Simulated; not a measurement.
Consider Ti.

```
Ti
1.0
     0.00000   -7.93123   -5.66352
     4.57910    0.00000    0.00000
     0.00000    0.00000    5.66352
Ti
12
Direct
  0.50000 0.50000 0.75000
  0.00000 0.00000 0.75000
  0.50000 0.50000 0.25000
  0.00000 0.00000 0.25000
  0.66667 0.97519 0.65833
  0.16667 0.47519 0.65833
  0.16667 0.52481 0.15833
  0.66667 0.02481 0.15833
  0.33333 0.97519 0.84167
  0.83333 0.47519 0.84167
  0.83333 0.52481 0.34167
  0.33333 0.02481 0.34167
```

Space group C2/c; a point of a scan over the structure, not its minimum; a cell that goes back to a database of computed crystals (as listed there, or changed since), not necessarily the ambient phase; computed without spin polarisation; PAW files of the earlier set (soft_1).

All numbers below come from DFT PBE, scalar-relativistic, plane waves, PAW.

**What will maps of the valence pseudo-density and electron localisation function show?**

Ti–Ti (2.65 Å): ρ at the midpoint is about 0.21 e/Å³; the ELF is about 0.10 at the midpoint (no localised pair shows between them).

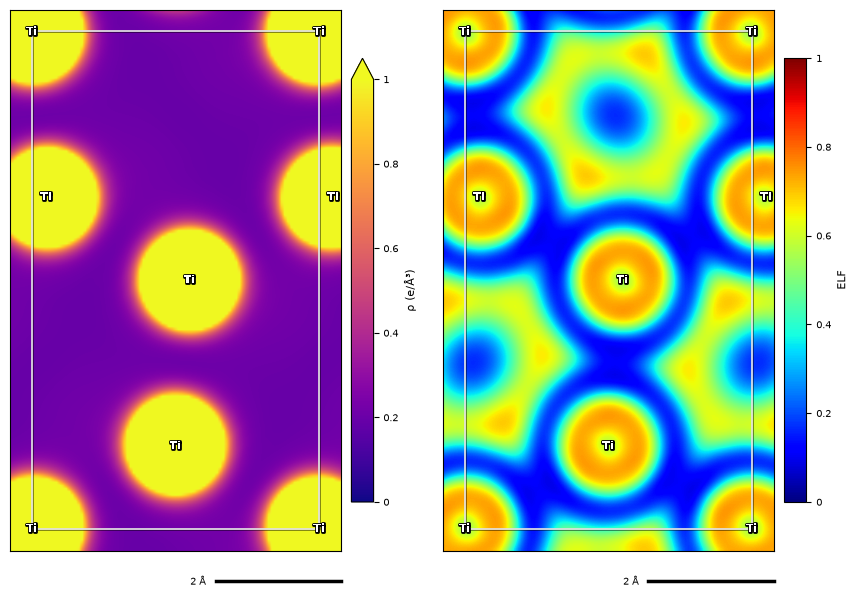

Computed valence pseudo-density and electron localisation function on the (101̄) plane of the conventional cell, in this order. 

In a PAW calculation such maps are meaningful between the atoms, not at the nuclei.

Cost: the PBE single point behind this (6 atoms in its input) took 30 s of wall time on 4 threads of Intel Xeon Platinum 8488C (Sapphire Rapids), with a peak memory of 1.4 GiB. Command: `dft run input.yaml --threads 4 --pin off --max-ram 8192MiB --backend cpu --events-out ev --progress --plain --runs-dir out`. The host was shared, and the program was a development build.
